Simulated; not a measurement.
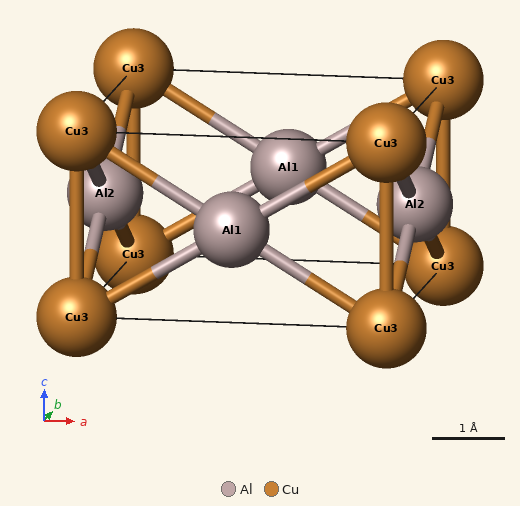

Fig. 1: The input geometry of the first run (ball-and-stick view of the cell of the calculation, seen slightly off an axis; atoms are numbered from 1 in the order of the input). An atom can appear more than once, as a periodic image. Near neighbours in the periodic cell (some may lie outside the picture): Al has 2 Al at 2.65 Å and 4 Cu at 2.57 Å; Cu has 8 Al at 2.57 Å and 2 Cu at 2.65 Å.

## Mending a single-point calculation on Al₂Cu

System: Al₂Cu (P4/mmm, 3 atoms in the cell).
Method of the first run: DFT, PBE, plane waves, PAW, PAW set soft_1.

The structure derives from a Materials Project entry. Text and figures count atoms from 1; the logs count them from 0 in places.

### Input file, the first run
```yaml
crystal:
  lattice:
    - [4.4096, 0.0, 0.0]
    - [0.0, 4.4096, 0.0]
    - [0.0, 0.0, 2.654]
  atoms:
    - { symbol: Al, position: [0.5, 0.0, 0.5] }
    - { symbol: Al, position: [0.0, 0.5, 0.5] }
    - { symbol: Cu, position: [0.0, 0.0, 0.0] }
basis:
  ecutwfc: 520.0
kpoints:
  mp_grid: { grid: [10, 10, 14] }
hamiltonian:
  xc: pbe
  pseudopotentials: { kind: paw, paw: { folder: soft_1 } }
scf:
  occupations: { method: gaussian, width: 0.15 }
  NELM: 0.3
  max_iter: 60
output:
  forces: true
  eigenvalues: true
  stress: true
```

Command:
```bash
dft run input.yaml --threads 2 --pin off --max-ram 4096MiB --backend cpu --events-out ev --progress --plain --runs-dir out
```

Hardware: 2 threads of Arm Neoverse N1, 98 GiB of memory available, shared host.

### Output (the first run)
```
Error: YAML parse error: error: line 19 column 3: unknown field `NELM`, expected one of max_iter, algorithm, n_extra_bands, self_checks, convergence, lower_state_search, omitted_lower_state_checks, lower_solution_reach, mixing, occupations, eigensolver, initial_density, exx
  --> <input>:19:3
   |
17 | scf:
18 |   occupations: { method: gaussian, width: 0.15 }
19 |   NELM: 0.3
   |   ^ unknown field `NELM`, expected one of max_iter, algorithm, n_extra_bands, self_checks, convergence, lower_state_search, omitted_lower_state_checks, lower_solution_reach, mixing, occupations, eigensolver, initial_density, exx
20 |   max_iter: 60
21 | output:
   |
```

### Diagnose this run and give a change of the input that cures it.

The input was spoiled on purpose: a keyword of another program (`scf.NELM`). The program refused the input: “YAML parse error: error: line 19 column 3: unknown field `NELM`, expected one of max_iter, algorithm, n_extra_bands, self_checks, convergence, lower_state_search, omitted_lower_state_checks, lower_solution_reach, mixing, occupations, eigensolver, initial_density, exx --> <input>:19:3 | 17 | scf: 18 | occupations: { …”

A run of the same system that converges differs from this input as follows (lines with − go, lines with + come):
```diff
-  NELM: 0.3
-  max_iter: 60
```

### Output, shortened to warnings, some set-up lines, iterations and results (the second run)
```
Basis set: ecut = 520 eV, 1373 PW (Γ), exchange–correlation on 72×72×40 points (8 copies of the dense FFT grid, shifted against one another)
Symmetry: 16 space group operations
k-points: 168 of 1400
Initial density: superposition of atomic densities (chi_scale 0.1, normalization cell, long waves kept (reshape's long-wave potential 0.00 eV rms))
[...]
SCF iter   1: F=—  HF=-7703.236398 eV  |F-HF|=—  |Δ(HF+E_count)|=         —  Δρ=3.00e-1  dr2=3.38e1  ethr=3.10e-3  ⟨swp⟩=5.1  Hψ=13693  notcnv=0
SCF iter   2: F=—  HF=-7700.842017 eV  |F-HF|=—  |Δ(HF+E_count)|=    2.39e0  Δρ=1.14e-1  dr2=5.75e0  ethr=3.10e-3  ⟨swp⟩=2.0  Hψ=6893  notcnv=0  defer=8
SCF iter   3: F=—  HF=-7700.281318 eV  |F-HF|=—  |Δ(HF+E_count)|=   5.61e-1  Δρ=5.09e-2  dr2=1.34e0  ethr=3.10e-3  ⟨swp⟩=2.0  Hψ=4889  notcnv=0  defer=23
SCF iter   4: F=—  HF=-7700.143289 eV  |F-HF|=—  |Δ(HF+E_count)|=   1.38e-1  Δρ=1.56e-2  dr2=1.84e-1  ethr=3.10e-3  ⟨swp⟩=2.2  Hψ=3929  notcnv=0  defer=23
SCF iter   5: F=—  HF=-7700.115949 eV  |F-HF|=—  |Δ(HF+E_count)|=   2.73e-2  Δρ=1.31e-3  dr2=1.15e-3  ethr=7.34e-4  ⟨swp⟩=2.5  Hψ=5335  notcnv=0  defer=24
SCF iter   6: F=—  HF=-7700.116616 eV  |F-HF|=—  |Δ(HF+E_count)|=   6.67e-4  Δρ=6.32e-4  dr2=5.57e-4  ethr=4.59e-6  ⟨swp⟩=2.0  Hψ=4942  notcnv=0  defer=24
SCF iter   7: F=—  HF=-7700.116489 eV  |F-HF|=—  |Δ(HF+E_count)|=   1.27e-4  Δρ=1.58e-4  dr2=2.89e-5  ethr=2.23e-6  ⟨swp⟩=1.9  Hψ=3425  notcnv=0  defer=24
SCF iter   8: F=—  HF=-7700.116475 eV  |F-HF|=—  |Δ(HF+E_count)|=   1.39e-5  Δρ=5.65e-5  dr2=3.02e-6  ethr=1.15e-7  ⟨swp⟩=2.1  Hψ=4192  notcnv=0  defer=24
SCF iter   9: F=—  HF=-7700.116451 eV  |F-HF|=—  |Δ(HF+E_count)|=   2.40e-5  Δρ=2.41e-5  dr2=3.72e-7  ethr=1.21e-8  ⟨swp⟩=2.0  Hψ=3607  notcnv=0  defer=24
SCF iter  10: F=-7700.116451 eV  HF=-7700.116451 eV  |F-HF|=3.80e-8  |Δ(HF+E_count)|=   1.33e-8  Δρ=6.74e-6  dr2=2.39e-8  ethr=4.00e-10  ⟨swp⟩=5.1  Hψ=10570  notcnv=0
SCF 1 converged in 10 iterations: F = -7700.116451 eV  dr2 = 2.39e-8
SCF converged after 10 iterations
Free energy (F): -7700.116451 eV
Harris-Foulkes:  -7700.116451 eV  (|F-HF|=3.80e-8)
Internal energy: -7700.099683 eV  (E = F + TS)
E sigma→0 (E₀):  -7700.108067 eV
Entropy (-TS):   -0.016768 eV (-5.589 meV/atom)
Fermi energy:    8.574317 eV
--- Per-component energies (eV) ---
  E_band       = -512.739222
  E_kinetic    = 304.808991
  E_local      = -6895.702075  (includes V_loc(G=0)·N_el)
  E_nonlocal   = 905.622143
  E_hartree    = 3031.005161
  E_xc         = -143.719525
  E_vxc        = -146.587825  (∫ρ·V_xc dr)
  E_paw        = -2750.735787  (= ΣΔE_a)
  E_vpaw       = -742.907162  (= ΣTr[D̂ρ^β])
  E_aug_tail   = 0.000357  (compensation charges beyond the density's cutoff)
  E_ewald      = -2151.378949
  E_smearing   = -0.016768  (= −TS)
  E_closure    = -0.000000  (closes the sum)
  Σ components = -7700.116451   (vs F -7700.116451, Δ=0.00e0)
--- Forces (eV/Å), atoms counted from 1 ---
  atom   1  Al     0.00000000    -0.00000000     0.00000000
  atom   2  Al     0.00000000    -0.00000000     0.00000000
  atom   3  Cu    -0.00000000     0.00000000     0.00000000
  max |Σ_I F_I| component: 3.08e-31 eV/Å
--- Stress (GPa, compression-positive) ---
       -5.034342       0.000000       0.000000
        0.000000      -5.034342       0.000000
        0.000000       0.000000       4.456303
  P = ⅓ Tr σ = -1.8708 GPa (-18.708 kbar)
```

### The two runs side by side

```tsv
quantity	the first run	the second run
outcome	refused	converged
free energy per atom (eV)	–	−2566.7055
gap on the mesh (eV)	–	0.00
pressure (GPa)	–	−1.87
volume per atom (Å³)	–	17.20
largest force (eV/Å)	–	0.000
SCF iterations	–	10
irreducible k-points	–	168
plane waves at Γ	–	1373
```
